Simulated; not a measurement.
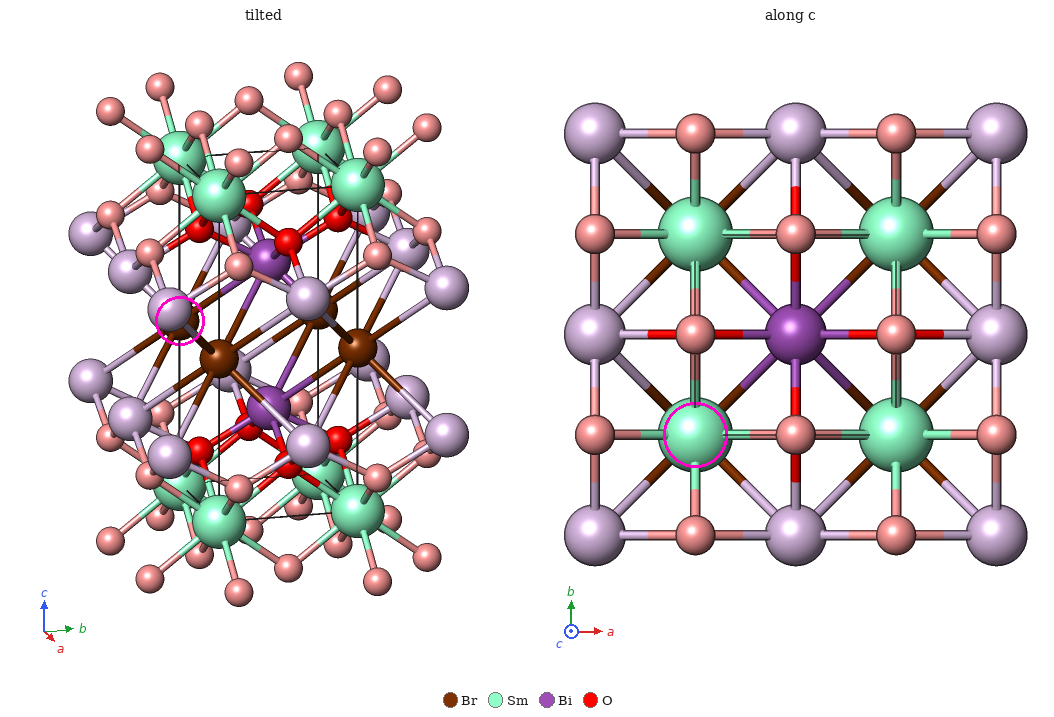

The crystal in a ball-and-stick representation, seen slightly off an axis and along the c axis. The frame is the conventional unit cell; atoms at its boundary are shown with their periodic copies. Neighbours across the faces are drawn wherever a bond reaches them, in fainter colours.

Lattice: a = 3.91 Å, b = 3.91 Å, c = 9.19 Å, α = 90.00°, β = 90.00°, γ = 90.00°.

Connected in the drawing: Bi–Br up to 3.48 Å, Bi–O up to 2.78 Å, O–Sm up to 3.07 Å (cut-off distances).

Formula?

Answer. SmBi2BrO4. The cell holds 1 Sm, 2 Bi, 1 Br, 4 O, counting shared atoms by their share.

What is the Hermann-Mauguin symbol of the space group?

Answer. P4/mmm (No. 123), with Br on 1b, Sm on 1a, Bi on 2h and O on 4i.

List the coordination numbers by element.

Answer. With the cut-offs used for the sticks, the coordination is Sm 8, Bi 8, Br 8 and O 4.

The structure comes from a structure as deposited in the Crystallography Open Database. Earlier steps of the study may have refined or changed the cell and positions. A calculation with the program used it as input.

Timing: the run behind this (8 atoms in its input) took 42 s of wall time on 2 threads (processor not recorded). The program was a development build.
